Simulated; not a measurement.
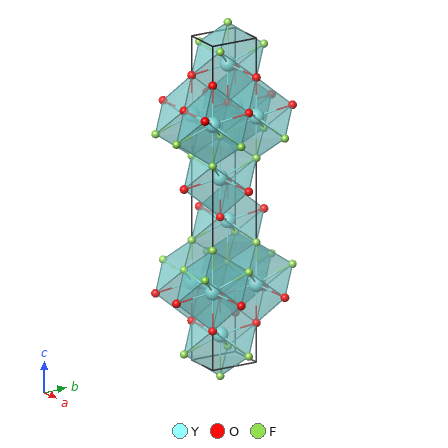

System: YOF, space group R-3m (No. 166). The picture shows the conventional cell.

Input file:
```
crystal:
  lattice:
    - [1.8794215548, 1.0850845406, 6.2394884379]
    - [-1.8794215548, 1.0850845406, 6.2394884379]
    - [0.0, -2.1701690811, 6.2394884379]
  atoms:
    - { symbol: "Y", position: [0.241463606, 0.241463606, 0.241463606] }
    - { symbol: "Y", position: [0.758536394, 0.758536394, 0.758536394] }
    - { symbol: O, position: [0.1213711671, 0.1213711671, 0.1213711671] }
    - { symbol: O, position: [0.8786288329, 0.8786288329, 0.8786288329] }
    - { symbol: F, position: [0.3697156195, 0.3697156195, 0.3697156195] }
    - { symbol: F, position: [0.6302843805, 0.6302843805, 0.6302843805] }
basis:
  ecutwfc: 420
kpoints:
  mp_grid: { grid: [6, 6, 6] }
hamiltonian:
  xc: pbesol
scf:
  occupations: { method: fixed }
output:
  eigenvalues: true
phonons:
  method: dfpt
  dielectric: true
  rigid_motions: translations
  eigenvectors: true
```

Launched with:
```bash
dft run input.yaml --threads 2 --pin off --max-ram 7168MiB --backend cpu --events-out ev --progress --plain --runs-dir out
```

How it was computed, with an electronic-structure code: harmonic phonon frequencies at the zone centre with atoms at rest in the given cell, without the long-range term of polar modes, the three translations left out, imaginary frequencies are negative; plane waves with PAW datasets, Γ-centred k mesh. Level: PBEsol, no spin polarisation.

```
      setting            value
  wave cutoff           420 eV
       k mesh            6×6×6
  occupations            fixed
     pressure            2 GPa
phonon method  linear response
```

Predict the zone-centre optical phonon frequencies (the three acoustic modes are left out).

No frequency is imaginary, so the structure is stable to these displacements (zone-boundary modes weren't tested here). The highest mode lies at 487.5 cm⁻¹ (without the field of polar modes). The optical modes lie at 137.0 (×2), 235.3 (×2), 242.0, 251.4, 310.2 (×2), 359.4, 421.7 (×2), 469.2 (×2), 475.6, 487.5 cm⁻¹.

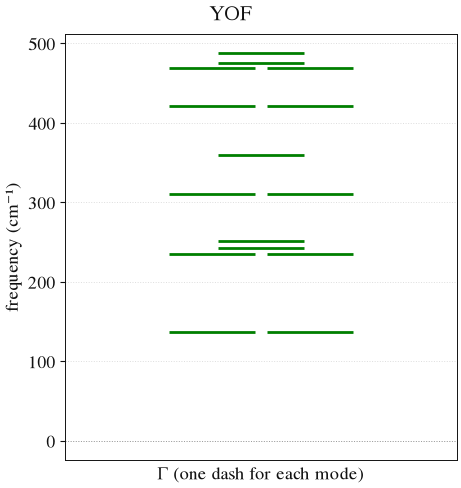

Cost: the PBEsol phonon run behind this took 6.9 min (wall time) on 2 threads of AMD EPYC (Zen 3), with a peak memory of 1 GiB. The host was shared, so the time is rough. The program was a development build.
